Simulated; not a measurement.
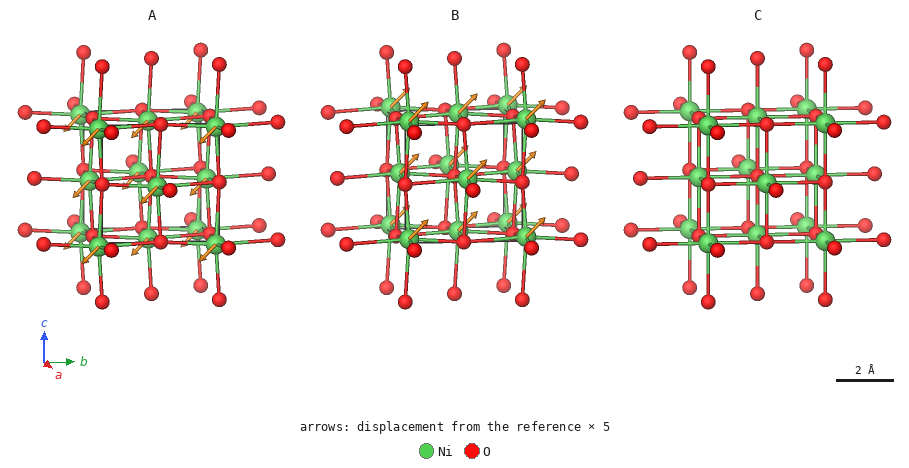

Energy scan for a crystal of NiO (Fm-3m), in which the whole Ni sublattice is shifted rigidly, towards the nearest copy of atom 1 (Ni) at 2.987 Å, all else fixed. The picture is a ball-and-stick view of the conventional cell (4 times the calculation's cell), seen along the a axis, with a slight tilt. Orange arrows: displacements from the reference. Lengths and directions refer to the drawn axes.

These are results of DFT r2SCAN+U, scalar-relativistic, plane waves, PAW, not measurements. (plane-wave cutoff 500 eV; k-point mesh 10 × 10 × 10; occupations gaussian; smearing width 0.05 eV; U Ni 6.2 eV; collinear spin). Energies (free energies at the smearing named) are counted from the relaxed crystal.

Question: Rank the frames from lowest to highest energy.

Answer: Lowest first: C (the displacement 0.00 Å, 0.0 meV/cell), A (the displacement 0.175 Å, 91.0 meV/cell), B (the displacement −0.20 Å, 120.3 meV/cell). Over the whole scan: of the computed points the lowest is at the displacement 0.00 Å, 0.0 meV/cell. At the ends of the scan the energy is 120.3 meV/cell (−0.20 Å) and 120.3 meV/cell (0.20 Å). A fit over the points gives a curvature at zero of about 5.8 eV/Å² per cell. The well is symmetric. At the highest point the shortest interatomic distance is 1.98 Å, against 2.11 Å in the reference. The distortion takes the space group from Fm-3m to Imm2.

Time and hardware: 6 of the runs behind this (r2SCAN+U single point; inputs of 2 atoms) needed 83 s to 4.5 min of wall time each (median 4 min), on one thread of Intel Xeon at 2.5 GHz (Skylake/Cascade Lake). Launch command: `dft run input.yaml --threads 1 --pin off --max-ram 2560MiB --backend cpu --events-out ev --progress --plain --runs-dir out`. The hosts were shared, and the program was a development build.
